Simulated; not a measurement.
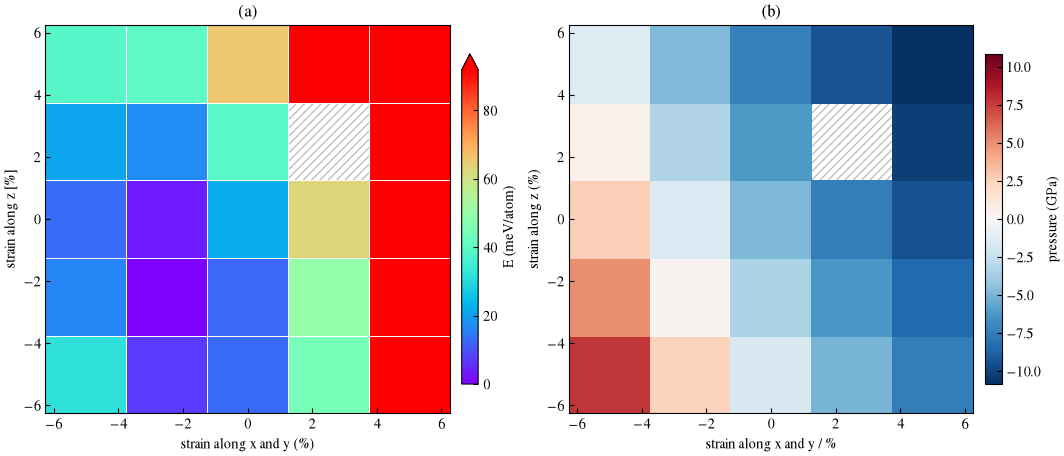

Ca2NCl (R-3m, No. 166; 4 atoms in the cell). The cell is strained homogeneously, by one strain along x and y and another along z, with fractional coordinates fixed (x along [1 0 0], z along [0 0 1] of the conventional cell). The first coordinate is: strain along x and y; the second: strain along z. The scan uses a 5 × 5 grid. At 1 point there is no value. Energies: meV/atom, counted from the lowest grid point. The reference cell is the one listed in the database, not relaxed at this level. The calculation used DFT LDA, scalar-relativistic, plane waves, PAW. Settings: cutoff 420 eV, k-mesh 9×9×9, gaussian smearing 0.05 eV, no spin polarisation.

Panel (a) is the energy and panel (b) the computed pressure on the same grid.

Drawn: one coloured cell a grid point, one colour for all values above the top of the scale, hatched blanks where no value was computed.

**How does the pressure vary over the map, and what is it at the lowest grid point?**

It runs from −10.8 GPa at strain along x and y = 5.0 %, strain along z = 5.0 % to 7.8 GPa at strain along x and y = −5.0 %, strain along z = −5.0 %. At the lowest grid point, strain along x and y = −2.5 %, strain along z = −2.5 %, it is 0.3 GPa.

```
strain along z ↓, strain along x and y →  −5.0  −2.5   0.0   2.5    5.0
                                     5.0  −1.4  −4.7  −7.4  −9.4  −10.8
                                     2.5   0.5  −3.3  −6.2     –  −10.2
                                     0.0   2.6  −1.6  −4.9  −7.5   −9.4
                                    −2.5   5.1   0.3  −3.4  −6.3   −8.5
                                    −5.0   7.8   2.5  −1.7  −5.0   −7.5
```
